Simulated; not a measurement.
**Two runs on GaAs**

System: GaAs (P6₃mc, 4 atoms in the cell).
Method of run 1: DFT PBE, scalar-relativistic, plane waves, PAW, no spin polarisation.

The structure derives from a Materials Project entry. Text and figures count atoms from 1; the logs count them from 0 in places.

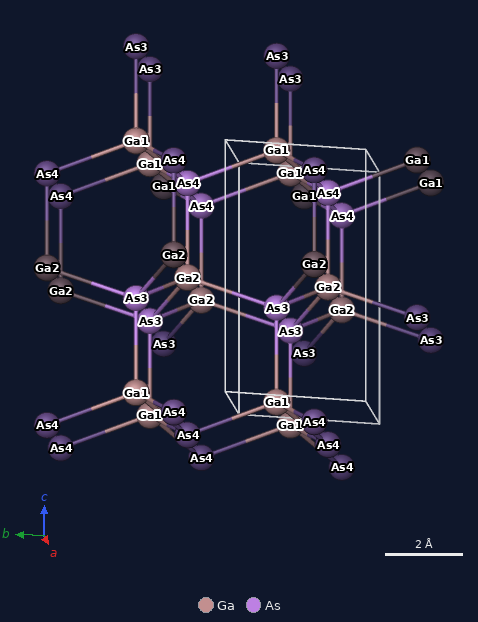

Figure 1. The starting structure (ball-and-stick view of the cell of the calculation, repeated 2 × 2 × 1, seen at an oblique angle; neighbours outside the cell are drawn fainter; atoms are numbered from 1 in the order of the input). Near neighbours in the crystal (not all of them lie inside the picture): Ga has 4 As at 2.47 to 2.49 Å; As has 4 Ga at 2.47 to 2.49 Å.

### Input, run 1
```yaml
crystal:
  lattice:
    - [4.0374226344, 0.0, 0.0]
    - [-2.0187113172, 3.4965105672, 0.0]
    - [0.0, 0.0, 6.6342188534]
  atoms:
    - { symbol: Ga, position: [0.3333333333, 0.6666666667, 0.0006951205] }
    - { symbol: Ga, position: [0.6666666667, 0.3333333333, 0.5006951205] }
    - { symbol: As, position: [0.3333333333, 0.6666666667, 0.3753048795] }
    - { symbol: As, position: [0.6666666667, 0.3333333333, 0.8753048795] }
basis:
  ecutwfc: 420
kpoints:
  mp_grid: { grid: [12, 12, 6] }
hamiltonian:
  xc: pbe
scf:
  occupations: { method: gaussian, width: 0.01 }
output:
  forces: true
  stress: true
  eigenvalues: true
relax:
  adjacent_minimum: "off"
  f_tol: 0.005
  max_steps: 80
  cell: { stress_tol: 0.05 }
```

Command:
```bash
dft run input.yaml --threads 2 --pin off --max-ram 5120MiB --backend cpu --events-out ev --progress --plain --runs-dir out
```

Hardware: 2 threads of Arm Neoverse V1, 24 GiB of memory available, shared host.

### Output, shortened to warnings, some set-up lines, iterations and results (run 1)
```
Basis set: ecut = 420 eV, 1811 PW (Γ), exchange–correlation on 54×54×90 points (8 copies of the dense FFT grid, shifted against one another)
Symmetry: 12 space group operations
k-points: 76 of 864 (time reversal used)
Initial density: superposition of atomic densities (neutral atoms: chi_scale 0, normalization atom), corrected by the library's trained network
[...]
SCF iter   1: F=—  HF=-17279.673081 eV  |F-HF|=—  |Δ(HF+E_count)|=         —  Δρ=1.61e-3  dr2=4.08e-3  ethr=1.77e-3  ⟨swp⟩=6.1  Hψ=9572  notcnv=0
SCF iter   2: F=—  HF=-17279.671073 eV  |F-HF|=—  |Δ(HF+E_count)|=   2.01e-3  Δρ=8.90e-4  dr2=9.54e-4  ethr=7.29e-6  ⟨swp⟩=2.0  Hψ=4909  notcnv=0  defer=107
SCF iter   3: F=—  HF=-17279.670945 eV  |F-HF|=—  |Δ(HF+E_count)|=   1.28e-4  Δρ=3.77e-4  dr2=2.08e-4  ethr=1.70e-6  ⟨swp⟩=2.0  Hψ=4194  notcnv=0  defer=107
SCF iter   4: F=—  HF=-17279.670963 eV  |F-HF|=—  |Δ(HF+E_count)|=   1.76e-5  Δρ=1.67e-4  dr2=2.95e-5  ethr=3.71e-7  ⟨swp⟩=3.0  Hψ=4261  notcnv=0  defer=107
SCF iter   5: F=—  HF=-17279.670968 eV  |F-HF|=—  |Δ(HF+E_count)|=   5.15e-6  Δρ=4.86e-5  dr2=2.44e-6  ethr=5.27e-8  ⟨swp⟩=2.0  Hψ=3845  notcnv=0  defer=107
[... 21 lines ...]
SCF iter   5: F=—  HF=-17279.673906 eV  |F-HF|=—  |Δ(HF+E_count)|=   1.83e-8  Δρ=7.97e-7  dr2=1.16e-9  ethr=6.97e-12  ⟨swp⟩=2.0  Hψ=3826  notcnv=0
SCF iter   6: F=—  HF=-17279.673906 eV  |F-HF|=—  |Δ(HF+E_count)|=   3.41e-9  Δρ=2.12e-7  dr2=7.26e-11  ethr=2.07e-12  ⟨swp⟩=2.0  Hψ=3192  notcnv=0
SCF iter   7: F=-17279.673906 eV  HF=-17279.673906 eV  |F-HF|=7.28e-12  |Δ(HF+E_count)|=  3.46e-10  Δρ=6.14e-8  dr2=2.70e-12  ethr=1.00e-12  ⟨swp⟩=4.0  Hψ=9211  notcnv=0
SCF 4 converged in 7 iterations: F = -17279.673906 eV  dr2 = 2.70e-12
relax step   4: F+E_penalty+E_count = -17279.67390558 eV  Δ(F+E_penalty+E_count) = -2.409e-4 eV  max|allowed force component| = 3.013e-4 eV/Å  Δτ_max = 0.0000 Å  P = -0.007 …
basis re-selected at this cell: Δ(F+E_penalty+E_count) = -2.409e-4 eV, ΔP = +0.000 GPa vs the last step (what re-selecting the basis moved, of the pressure what is left beyond the Pulay correction that the steps carried, after the strain that the cell walked since its last selection, with what the …
SCF converged after 7 iterations
Free energy (F): -17279.673906 eV
Harris-Foulkes:  -17279.673906 eV  (|F-HF|=7.28e-12)
Internal energy: -17279.673906 eV  (E = F + TS)
E sigma→0 (E₀):  -17279.673906 eV
Fermi energy:    7.718982 eV
--- Per-component energies (eV) ---
  E_band       = -654.727152
  E_kinetic    = 436.424061
  E_local      = -7984.891369  (includes V_loc(G=0)·N_el)
  E_nonlocal   = -491.397208
  E_hartree    = 4009.218119
  E_xc         = -295.625405
  E_vxc        = -273.218033  (∫ρ·V_xc dr)
  E_paw        = -7649.045116  (= ΣΔE_a)
  E_vpaw       = -360.080588  (= ΣTr[D̂ρ^β])
  E_aug_tail   = -0.000202  (compensation charges beyond the density's cutoff)
  E_ewald      = -5304.356786
  E_smearing   = -0.000000  (= −TS)
  E_closure    = 0.000000  (closes the sum)
  Σ components = -17279.673906   (vs F -17279.673906, Δ=0.00e0)
--- Forces (eV/Å), atoms counted from 1 ---
  atom   1  Ga    -0.00000000     0.00000000    -0.00030124
  atom   2  Ga     0.00000000    -0.00000000    -0.00030124
  atom   3  As     0.00000000     0.00000000     0.00030130
  atom   4  As     0.00000000    -0.00000000     0.00030130
  max |Σ_I F_I| component: 1.03e-7 eV/Å
--- Stress (GPa, compression-positive) ---
       -0.019639       0.000000      -0.000000
        0.000000      -0.019639       0.000000
       -0.000000       0.000000       0.016853
  P = ⅓ Tr σ = -0.0075 GPa (-0.075 kbar)
--- Relaxed structure (3 steps of the walk, 3 accepted, 1 SCFs on fresh bases) ---
  F+E_penalty+E_count = -17279.67390558 eV   max|allowed force component| = 3.013e-4 eV/Å   (the final SCF, on the basis selected at the relaxed cell)
  cell:  # Å, volume = 94.8139 Å³
    - [4.050259912941402, 0.0, 5.452624283071464e-18]
    - [-2.025129956470701, 3.507627976537003, -2.726312141535732e-18]
    - [8.959652257128496e-18, 0.0, 6.673840212456209]
[...]
```

The input of run 2 differs as follows (lines with − go, lines with + come):
```diff
+  dispersion: d4
+  initial_density: { chi_scale: 0.3 }
```

How does run 2 compare with run 1?

The total energies belong to different models, so their difference says nothing on which is more stable or more accurate. The gap on the mesh goes from 0.17 to 0.48 eV. The volume per atom goes from 23.70 to 22.68 Å³. The SCF takes 34 iterations over all geometry steps against 23. On the same kind of shared host run 2 took about 1.5 times as long. The two runs start from different initial densities, which also moves the count.

### Output, shortened to warnings, some set-up lines, iterations and results (run 2)
```
Basis set: ecut = 420 eV, 1811 PW (Γ), exchange–correlation on 54×54×90 points (8 copies of the dense FFT grid, shifted against one another)
Symmetry: 12 space group operations
k-points: 76 of 864 (time reversal used)
Initial density: superposition of atomic densities (chi_scale 0.3, normalization cell, long waves kept (reshape's long-wave potential 0.00 eV rms))
[...]
SCF iter   1: F=—  HF=-17282.925581 eV  |F-HF|=—  |Δ(HF+E_count)|=         —  Δρ=6.64e-2  dr2=4.04e0  ethr=3.10e-3  ⟨swp⟩=6.1  Hψ=9377  notcnv=0
SCF iter   2: F=—  HF=-17281.809299 eV  |F-HF|=—  |Δ(HF+E_count)|=    1.12e0  Δρ=3.20e-2  dr2=1.09e0  ethr=3.10e-3  ⟨swp⟩=2.4  Hψ=4950  notcnv=0  defer=108
SCF iter   3: F=—  HF=-17281.354580 eV  |F-HF|=—  |Δ(HF+E_count)|=   4.55e-1  Δρ=1.36e-2  dr2=1.82e-1  ethr=1.94e-3  ⟨swp⟩=2.0  Hψ=4192  notcnv=0  defer=108
SCF iter   4: F=—  HF=-17281.278477 eV  |F-HF|=—  |Δ(HF+E_count)|=   7.61e-2  Δρ=3.81e-3  dr2=1.33e-2  ethr=3.25e-4  ⟨swp⟩=2.8  Hψ=4312  notcnv=0  defer=108
SCF iter   5: F=—  HF=-17281.287268 eV  |F-HF|=—  |Δ(HF+E_count)|=   8.79e-3  Δρ=9.98e-4  dr2=1.75e-3  ethr=2.37e-5  ⟨swp⟩=2.1  Hψ=4962  notcnv=0  defer=108
[... 36 lines ...]
SCF iter   4: F=—  HF=-17281.306725 eV  |F-HF|=—  |Δ(HF+E_count)|=   2.58e-8  Δρ=1.38e-6  dr2=1.09e-9  ethr=2.09e-11  ⟨swp⟩=2.0  Hψ=3952  notcnv=0
SCF iter   5: F=—  HF=-17281.306725 eV  |F-HF|=—  |Δ(HF+E_count)|=  1.02e-10  Δρ=5.73e-7  dr2=1.08e-10  ethr=1.95e-12  ⟨swp⟩=2.0  Hψ=4712  notcnv=0
SCF iter   6: F=-17281.306725 eV  HF=-17281.306725 eV  |F-HF|=0.00e0  |Δ(HF+E_count)|=  5.35e-10  Δρ=1.27e-7  dr2=4.01e-12  ethr=1.00e-12  ⟨swp⟩=4.2  Hψ=9299  notcnv=0
SCF 6 converged in 6 iterations: F = -17281.306725 eV  dr2 = 4.01e-12
relax step   6: F+E_penalty+E_count = -17281.30672461 eV  Δ(F+E_penalty+E_count) = +6.044e-4 eV  max|allowed force component| = 1.034e-3 eV/Å  Δτ_max = 0.0000 Å  P = -0.001 …
basis re-selected at this cell: Δ(F+E_penalty+E_count) = +6.044e-4 eV, ΔP = -0.000 GPa vs the last step (what re-selecting the basis moved, of the pressure what is left beyond the Pulay correction that the steps carried, after the strain that the cell walked since its last selection, with what the …
SCF converged after 6 iterations
Free energy (F): -17281.306725 eV
Harris-Foulkes:  -17281.306725 eV  (|F-HF|=0.00e0)
Internal energy: -17281.306725 eV  (E = F + TS)
E sigma→0 (E₀):  -17281.306725 eV
Fermi energy:    8.473010 eV
--- Per-component energies (eV) ---
  E_band       = -626.536136
  E_kinetic    = 438.775166
  E_local      = -7856.562786  (includes V_loc(G=0)·N_el)
  E_nonlocal   = -491.466993
  E_hartree    = 3958.485495
  E_xc         = -296.859883
  E_vxc        = -274.891224  (∫ρ·V_xc dr)
  E_paw        = -7648.698077  (= ΣΔE_a)
  E_vpaw       = -359.361063  (= ΣTr[D̂ρ^β])
  E_aug_tail   = -0.000232  (compensation charges beyond the density's cutoff)
  E_ewald      = -5383.310281
  E_disp       = -1.669135  (pairwise vdW)
  E_smearing   = -0.000000  (= −TS)
  E_closure    = 0.000000  (closes the sum)
  Σ components = -17281.306725   (vs F -17281.306725, Δ=0.00e0)
--- Forces (eV/Å), atoms counted from 1 ---
  atom   1  Ga    -0.00000000     0.00000000     0.00103350
  atom   2  Ga     0.00000000    -0.00000000     0.00103350
  atom   3  As     0.00000000     0.00000000    -0.00103361
  atom   4  As     0.00000000    -0.00000000    -0.00103361
  max |Σ_I F_I| component: 2.17e-7 eV/Å
--- Stress (GPa, compression-positive) ---
       -0.000412       0.000000       0.000000
       -0.000000      -0.000412      -0.000000
        0.000000      -0.000000      -0.001864
  P = ⅓ Tr σ = -0.0009 GPa (-0.009 kbar)
--- Relaxed structure (5 steps of the walk, 5 accepted, 1 SCFs on fresh bases) ---
  F+E_penalty+E_count = -17281.30672461 eV   max|allowed force component| = 1.034e-3 eV/Å   (the final SCF, on the basis selected at the relaxed cell)
  cell:  # Å, volume = 90.7117 Å³
    - [3.988752312936173, -4.5660130361849e-34, -1.1706921808513595e-17]
    - [-1.9943761564680864, 3.4543608324066626, 5.853460904256798e-18]
    - [-1.9236599288772402e-17, -2.344621534621836e-35, 6.583524385279584]
  atoms:
    - { symbol: Ga, position: [0.3333333333333333, 0.6666666666666666, 0.0011839765483903472] }
[...]
```

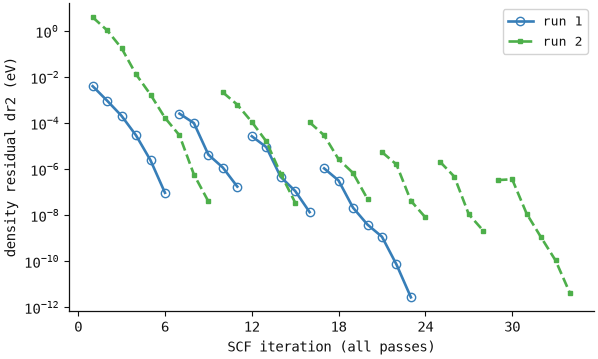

Figure 2. Convergence of the two runs: density residual dr2 against the SCF iteration. A break in a curve parts two SCF passes. Run 1 takes 23 iterations in all, and run 2 takes 34.

### The two runs side by side

| quantity | run 1 | run 2 |
| --- | --- | --- |
| outcome | converged | converged |
| free energy per atom (eV) | −4319.9185 | −4320.3267 |
| gap on the mesh (eV) | 0.17 | 0.48 |
| pressure (GPa) | −0.01 | 0.00 |
| volume per atom (Å³) | 23.70 | 22.68 |
| largest force (eV/Å) | 0.000 | 0.001 |
| SCF iterations | 23 | 34 |
| irreducible k-points | 76 | 76 |
| wall time (shared host) | 42 s | 63 s |
